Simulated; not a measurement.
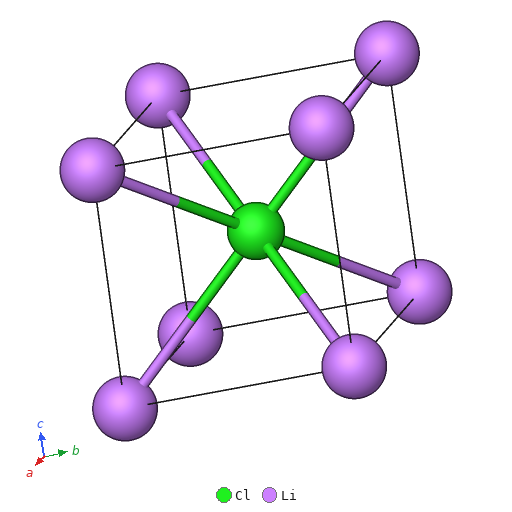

System: LiCl, space group Fm-3m (No. 225). The picture shows the cell.

The given structure:
```xyz
2
Lattice="0.0000 2.5648 2.5648 2.5648 0.0000 2.5648 2.5648 2.5648 0.0000" Properties=species:S:1:pos:R:3 pbc="T T T"
Cl    2.5648    2.5648    2.5648
Li    0.0000    0.0000    0.0000
```

Computed with an electronic-structure code: plane-wave DFT, no spin polarisation; elastic constants in Voigt order on the axes of the given cell. Level: PBE.

| setting | value |
| --- | --- |
| k mesh | 7×7×7 |
| occupations | fixed |
| potentials | built-in PAW |
| wave cutoff | 420 eV |
| density cutoff | 1680 eV |
| program settings | xc grid level 2, xc grid task forces |

Describe the result: the sound velocities against the direction of travel in the xy, xz and yz planes, from the elastic constants and the density.

Along x the longitudinal wave runs at 5.14 km/s and the transverse ones at 3.49 and 3.49 km/s, the same along y and z; along x + y they run at 5.55, 3.49 and 2.79 km/s (density 2.09 g/cm³). Over all directions E runs from 42 to 61 GPa, a ratio of 1.45. E is 42 GPa along x, y and z alike, and 61 GPa along the body diagonal x + y + z. The Hill averages are K = 34 GPa and G = 21 GPa; K/G = 1.58.

Stiffness matrix C (GPa), Voigt order:
```csv
,xx,yy,zz,yz,xz,xy
xx,55.2,22.7,22.7,0.0,0.0,0.0
yy,22.7,55.2,22.7,0.0,0.0,0.0
zz,22.7,22.7,55.2,0.0,0.0,0.0
yz,0.0,0.0,0.0,25.4,0.0,0.0
xz,0.0,0.0,0.0,0.0,25.4,0.0
xy,0.0,0.0,0.0,0.0,0.0,25.4
```

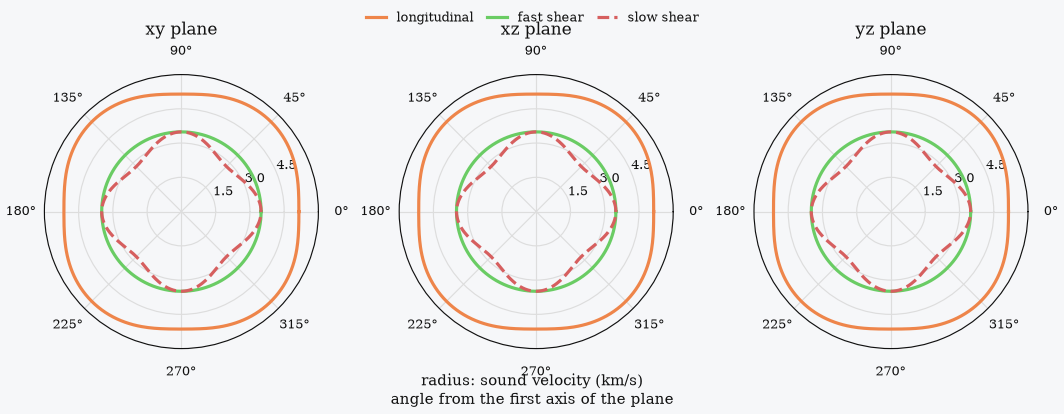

The PBE elastic-constant run behind this (2 atoms in its input) needed 2.8 s (wall time) on 2 threads of Arm Neoverse V1, with a peak memory of 0.3 GiB. Command: `dft run input.yaml --threads 2 --pin off --max-ram 5632MiB --backend cpu --events-out ev --progress --plain --runs-dir out`. The host was shared, and the program was a development build.
